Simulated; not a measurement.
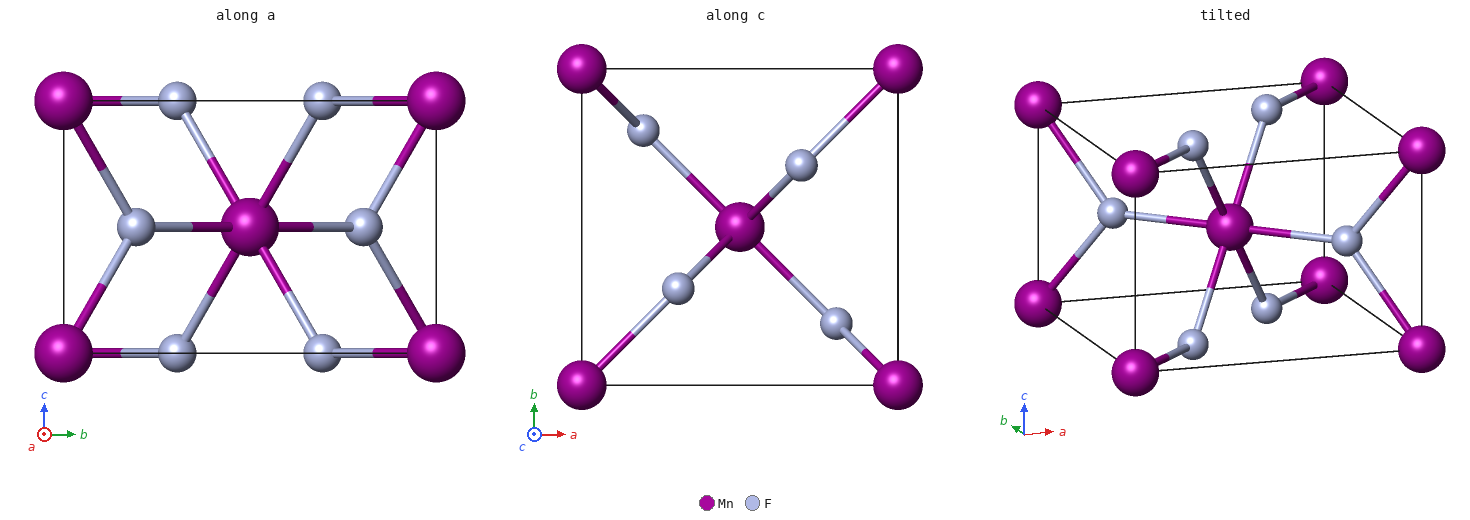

The figure gives a ball-and-stick picture of the atoms, viewed along the a axis, along the c axis and slightly off an axis. The conventional unit cell is outlined; an atom on or near a face, edge or corner is repeated at each equivalent position.

Question: What is the chemical formula?

Answer: MnF2. The cell holds 2 Mn, 4 F, counting shared atoms by their share.

Question: State the lattice type.

Answer: Primitive tetragonal.

Question: Which structure type is it?

Answer: Rutile.

Question: Give the coordination environment of F.

Answer: Each F has three Mn.

Question: Is the bonded network molecular, chain-like, layered or three-dimensional?

Answer: The bonds build a three-dimensional framework.

The model was built from a structure as deposited in the Crystallography Open Database. Earlier steps of the study may have refined or changed the cell and positions. It was run through an electronic-structure code as a DFT input.

Run time: the run behind this (6 atoms in its input) took 2.4 min (wall time) on 2 threads of Arm Neoverse V1, with a peak memory of 2.9 GiB. The host was shared, so the time is rough. The program was a development build.
